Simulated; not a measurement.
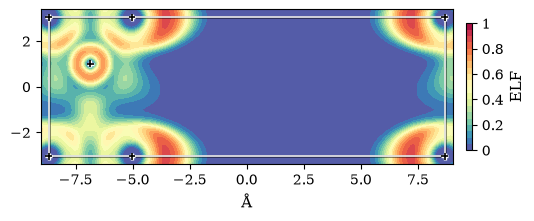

The electron localisation function on a plane through atoms (crosses mark nuclei in the plane).

Level of theory: DFT PBE+D3(BJ), scalar-relativistic, plane waves, PAW.

Candidates:
A. CuTe24W12 (cell with a defect), a = 12.16 Å, b = 12.16 Å, c = 17.35 Å, α = 90.00°, β = 90.00°, γ = 120.00°. Spin-polarised.
B. Te2W, a = 3.51 Å, b = 3.51 Å, c = 17.35 Å, α = 90.00°, β = 90.00°, γ = 120.00°. Space group P-6m2; a cell that goes back to a database of computed crystals (as listed there, or changed since), not necessarily the ambient phase.
C. HfO2, a = 5.07 Å, b = 5.07 Å, c = 5.07 Å, α = 90.00°, β = 90.00°, γ = 90.00°. Space group Fm-3m.

### Which candidate gave the map?

Candidate B: Te2W on the (110) plane of the conventional cell, which holds Te and W. Te–W (2.73 Å): the ELF peaks at about 0.65 between the atoms.

Timing: 3 timed runs behind this (inputs of 3 to 37 atoms) took 2.6 s to 43 min of wall time each, on 1 to 4 threads of various Arm Neoverse and Intel Xeon processors. The hosts were shared with other jobs. The program was a development build.
